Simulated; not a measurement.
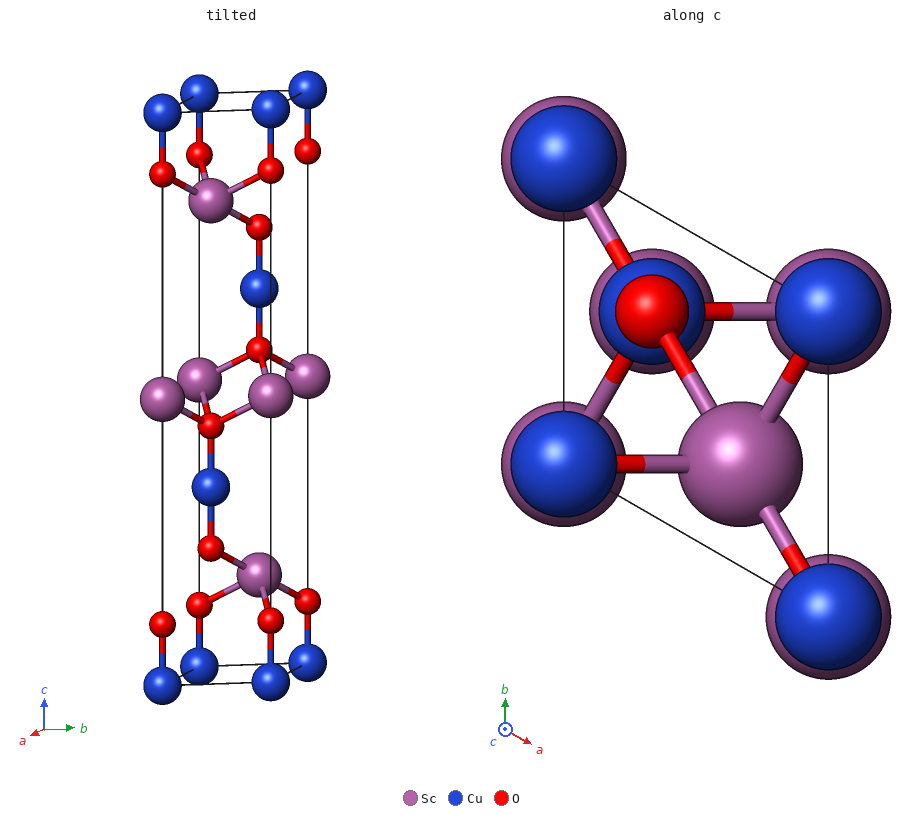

Shown here is a ball-and-stick view of the crystal, taken slightly off an axis and along the c axis. The lines enclose the conventional unit cell; boundary atoms appear with their images. Cell: a = 3.22 Å, b = 3.22 Å, c = 17.03 Å, α = 90.00°, β = 90.00°, γ = 120.00°.

It derives from a structure as deposited in the Crystallography Open Database. Earlier steps of the study, as a rule a relaxation of our own, may have changed the cell and positions, so they can lie some per cent off the listed ones. A calculation with the program used it as input.

> Give a description of the structure.

This is ScCuO₂. The lattice is rhombohedral (trigonal R) and the space group R-3m (No. 166). The arrangement is known as delafossite (3R) type. Counting shared atoms by their share gives 3 Sc, 3 Cu, 6 O, or 12 atoms. The Sc atoms are each bonded to six O in a distorted octahedral arrangement at about 2.1 Å. Cu is surrounded by two O in a linear arrangement at about 1.8 Å. Each O has three Sc and one Cu in a distorted tetrahedral arrangement (about 2.1 Å to Sc, 1.8 Å to Cu). The bonds build a three-dimensional framework.

The calculation: DFT r2SCAN, scalar-relativistic, plane waves, PAW, with E_cut = 500 eV, k-points about 0.19 Å⁻¹ apart, Gaussian smearing of 0.02 eV, no spin polarisation.

> Does it come out as a metal, or with a gap?

A semiconductor at this level, with a gap of 2.47 eV, direct.

> What charge does Bader's analysis assign to each element?

Sc +2.09 e; Cu +0.58 e; O -1.34 e.

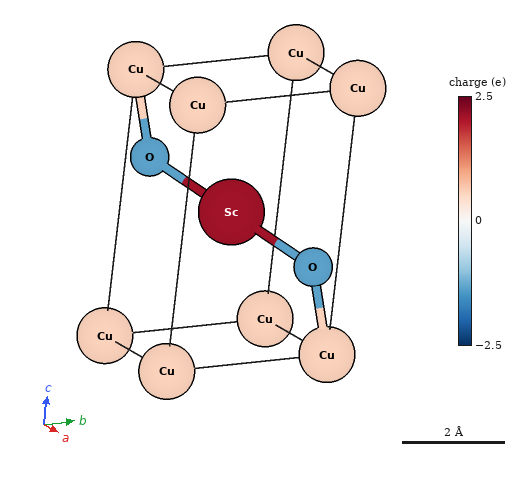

The atoms coloured by those charges. The run's cell of 4 atoms is drawn in a reduced setting, so axes and origin can differ from the first picture.

> Is this an equilibrium geometry for the method given?

Yes. All forces vanish to within 0.01 eV/Å. The pressure is 0.0 GPa, close to zero.

Run time: the r2SCAN single point behind this (4 atoms in its input) needed 84 s of wall time on one thread of Intel Xeon Platinum 8488C (Sapphire Rapids), with a peak memory of 1 GiB. The command was `dft run input.yaml --threads 1 --pin off --max-ram 2560MiB --backend cpu --events-out ev --progress --plain --runs-dir out`. The host was shared, and the program was a development build.
